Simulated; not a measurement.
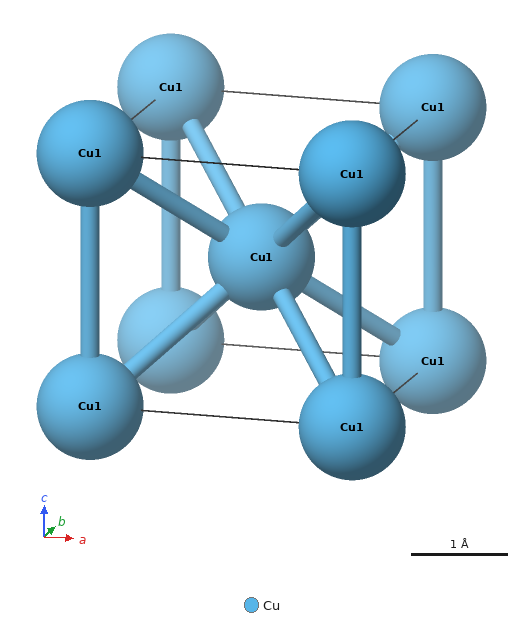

Fig. 1: The input geometry of run A (ball-and-stick view of the cell 2 times as large as that of the calculation, set on its symmetry axes, seen slightly off an axis; atoms are numbered from 1 in the order of the input).

## Two runs on Cu

System: Cu (I4/mmm, 1 atom in the cell).
Method of run A: DFT PBE, scalar-relativistic, plane waves, PAW, no spin polarisation.

The structure derives from a Materials Project entry. Text and figures count atoms from 1; the logs count them from 0 in places.

## The input, run A
```yaml
crystal:
  lattice:
    - [-1.44279332, 1.44279332, 1.37608145]
    - [1.44279332, -1.44279332, 1.37608145]
    - [1.44279332, 1.44279332, -1.37608145]
  atoms:
    - { symbol: Cu, position: [0.0, 0.0, 0.0] }
basis:
  ecutwfc: 420
  fft_grid_basis: typed
kpoints:
  mp_grid: { grid: [16, 16, 16] }
hamiltonian:
  xc: pbe
scf:
  occupations: { method: gaussian, width: 0.05 }
output:
  forces: true
  stress: true
  eigenvalues: true
  bader: true
  write_density: true
  volumetric_format: npy
  elf: true
```

Launched with:
```bash
dft run input.yaml --threads 1 --pin off --max-ram 2560MiB --backend cpu --events-out ev --progress --plain --runs-dir out
```

Hardware: 1 thread of Arm Neoverse N1, 16 GiB of memory available, shared host.

## Output, shortened to warnings, some set-up lines, iterations and results (run A)
```
Basis set: ecut = 420 eV, 225 PW (Γ), exchange–correlation on 36×36×36 points (8 copies of the dense FFT grid, shifted against one another)
Symmetry: 16 space group operations
k-points: 349 of 4096
Initial density: superposition of atomic densities (neutral atoms: chi_scale 0, normalization atom), corrected by the library's trained network
[...]
SCF iter   1: F=—  HF=-6625.121389 eV  |F-HF|=—  |Δ(HF+E_count)|=         —  Δρ=1.11e-3  dr2=4.15e-5  ethr=1.77e-3  ⟨swp⟩=5.4  Hψ=24739  notcnv=0
SCF iter   2: F=—  HF=-6625.121524 eV  |F-HF|=—  |Δ(HF+E_count)|=   1.35e-4  Δρ=4.19e-4  dr2=3.31e-6  ethr=2.19e-7  ⟨swp⟩=2.4  Hψ=11525  notcnv=0
SCF iter   3: F=—  HF=-6625.121537 eV  |F-HF|=—  |Δ(HF+E_count)|=   1.24e-5  Δρ=2.47e-4  dr2=1.34e-6  ethr=1.74e-8  ⟨swp⟩=2.0  Hψ=6660  notcnv=0
SCF iter   4: F=—  HF=-6625.121541 eV  |F-HF|=—  |Δ(HF+E_count)|=   3.93e-6  Δρ=1.06e-4  dr2=1.94e-7  ethr=7.05e-9  ⟨swp⟩=1.9  Hψ=5524  notcnv=0
SCF iter   5: F=-6625.121542 eV  HF=-6625.121542 eV  |F-HF|=6.56e-8  |Δ(HF+E_count)|=   1.04e-6  Δρ=2.79e-5  dr2=1.36e-8  ethr=1.02e-9  ⟨swp⟩=2.0  Hψ=6625  notcnv=0
SCF iter   6: F=-6625.121542 eV  HF=-6625.121542 eV  |F-HF|=1.33e-9  |Δ(HF+E_count)|=   6.93e-8  Δρ=4.35e-6  dr2=3.37e-10  ethr=7.14e-11  ⟨swp⟩=3.0  Hψ=17364  notcnv=0
SCF 1 converged in 6 iterations: F = -6625.121542 eV  dr2 = 3.37e-10
SCF converged after 6 iterations
Free energy (F): -6625.121542 eV
Harris-Foulkes:  -6625.121542 eV  (|F-HF|=1.33e-9)
Internal energy: -6625.120783 eV  (E = F + TS)
E sigma→0 (E₀):  -6625.121162 eV
Entropy (-TS):   -0.000759 eV (-0.759 meV/atom)
Fermi energy:    17.464440 eV
--- Per-component energies (eV) ---
  E_band       = -348.478172
  E_kinetic    = 300.352312
  E_local      = -3994.126027  (includes V_loc(G=0)·N_el)
  E_nonlocal   = 389.494341
  E_hartree    = 1761.409665
  E_xc         = -89.858525
  E_vxc        = -115.984195  (∫ρ·V_xc dr)
  E_paw        = -1662.458176  (= ΣΔE_a)
  E_vpaw       = -451.034241  (= ΣTr[D̂ρ^β])
  E_aug_tail   = 0.000278  (compensation charges beyond the density's cutoff)
  E_ewald      = -3329.934651
  E_smearing   = -0.000759  (= −TS)
  E_closure    = -0.000000  (closes the sum)
  Σ components = -6625.121542   (vs F -6625.121542, Δ=0.00e0)
--- Forces (eV/Å), atoms counted from 1 ---
  atom   1  Cu     0.00000000     0.00000000     0.00000000
  max |Σ_I F_I| component: 3.94e-31 eV/Å
--- Stress (GPa, compression-positive) ---
        7.199645       0.000000       0.000000
        0.000000       7.199645       0.000000
        0.000000       0.000000       7.363072
  P = ⅓ Tr σ = 7.2541 GPa (72.541 kbar)
--- Bader charges: 1 site ---
  site symbol  charge [e]  shift [e]
     0     Cu      0.0000     0.0000
  estimated error of the sums over rays = 2.8e-7 e
```

For run B the input was changed thus:
```diff
-  xc: pbe
+  xc: lda
-  elf: true
```

How does run B compare with run A?

The total energies belong to different methods, so their difference says nothing on which is more stable or more accurate. The pressure goes from 7.25 to −7.87 GPa. The functional changes from PBE to LDA. Along LDA, PBEsol, PBE and RPBE the binding weakens and the preferred volume grows, so the same cell is under more pressure with the later ones. The number of SCF iterations is the same.

## Output, shortened to warnings, some set-up lines, iterations and results (run B)
```
Basis set: ecut = 420 eV, 225 PW (Γ)
Symmetry: 16 space group operations
k-points: 349 of 4096
Initial density: superposition of atomic densities (neutral atoms: chi_scale 0, normalization atom), corrected by the library's trained network
[...]
SCF iter   1: F=—  HF=-6555.670743 eV  |F-HF|=—  |Δ(HF+E_count)|=         —  Δρ=2.48e-2  dr2=3.18e-2  ethr=1.77e-3  ⟨swp⟩=5.4  Hψ=24756  notcnv=0
SCF iter   2: F=—  HF=-6555.662736 eV  |F-HF|=—  |Δ(HF+E_count)|=   8.01e-3  Δρ=1.83e-3  dr2=2.90e-4  ethr=1.68e-4  ⟨swp⟩=2.8  Hψ=10664  notcnv=0  defer=152
SCF iter   3: F=—  HF=-6555.662701 eV  |F-HF|=—  |Δ(HF+E_count)|=   3.52e-5  Δρ=1.52e-3  dr2=7.01e-5  ethr=1.52e-6  ⟨swp⟩=2.3  Hψ=7362  notcnv=0  defer=152
SCF iter   4: F=—  HF=-6555.662751 eV  |F-HF|=—  |Δ(HF+E_count)|=   4.96e-5  Δρ=2.20e-5  dr2=3.06e-8  ethr=3.69e-7  ⟨swp⟩=1.0  Hψ=4735  notcnv=0  defer=152
SCF iter   5: F=-6555.662751 eV  HF=-6555.662751 eV  |F-HF|=1.18e-10  |Δ(HF+E_count)|=   8.12e-8  Δρ=3.80e-6  dr2=3.65e-10  ethr=1.61e-10  ⟨swp⟩=2.1  Hψ=8111  notcnv=0  …
SCF iter   6: F=-6555.662751 eV  HF=-6555.662751 eV  |F-HF|=2.09e-11  |Δ(HF+E_count)|=  5.00e-11  Δρ=1.50e-7  dr2=1.20e-12  ethr=1.92e-12  ⟨swp⟩=2.9  Hψ=15298  notcnv=0
SCF 1 converged in 6 iterations: F = -6555.662751 eV  dr2 = 1.20e-12
SCF converged after 6 iterations
Free energy (F): -6555.662751 eV
Harris-Foulkes:  -6555.662751 eV  (|F-HF|=2.09e-11)
Internal energy: -6555.661984 eV  (E = F + TS)
E sigma→0 (E₀):  -6555.662368 eV
Entropy (-TS):   -0.000766 eV (-0.766 meV/atom)
Fermi energy:    17.014396 eV
--- Per-component energies (eV) ---
  E_band       = -353.149702
  E_kinetic    = 300.849815
  E_local      = -3996.662676  (includes V_loc(G=0)·N_el)
  E_nonlocal   = 393.856939
  E_hartree    = 1758.069057
  E_xc         = -89.389150
  E_vxc        = -115.936010  (∫ρ·V_xc dr)
  E_paw        = -1592.901189  (= ΣΔE_a)
  E_vpaw       = -451.396030  (= ΣTr[D̂ρ^β])
  E_aug_tail   = 0.000211  (compensation charges beyond the density's cutoff)
  E_ewald      = -3329.934651
  E_core_change = 0.449660  (= ΣΔE_core)
  E_smearing   = -0.000766  (= −TS)
  E_closure    = -0.000000  (closes the sum)
  Σ components = -6555.662751   (vs F -6555.662751, Δ=0.00e0)
--- Forces (eV/Å), atoms counted from 1 ---
  atom   1  Cu     0.00000000     0.00000000    -0.00000000
  max |Σ_I F_I| component: 9.86e-32 eV/Å
--- Stress (GPa, compression-positive) ---
       -7.839858       0.000000       0.000000
        0.000000      -7.839858       0.000000
        0.000000       0.000000      -7.935105
  P = ⅓ Tr σ = -7.8716 GPa (-78.716 kbar)
--- Bader charges: 1 site ---
  site symbol  charge [e]  shift [e]
     0     Cu      0.0000     0.0000
  estimated error of the sums over rays = 2.7e-7 e
```

## The two runs side by side

```csv
quantity,run A,run B
outcome,converged,converged
free energy per atom (eV),−6625.1215,−6555.6628
"energy per atom, smearing taken to zero (eV)",−6625.1212,−6555.6624
gap on the mesh (eV),0.00,0.00
pressure (GPa),7.25,−7.87
largest force (eV/Å),0.000,0.000
SCF iterations,6,6
irreducible k-points,349,349
plane waves at Γ,225,225
wall time (shared host),20 s,18 s
```

For run A: The cell is under a pressure of 7.3 GPa at this level, so it is not at its volume of zero pressure. For run B: The cell is under a tension of 7.9 GPa at this level, so it is not at its volume of zero pressure.
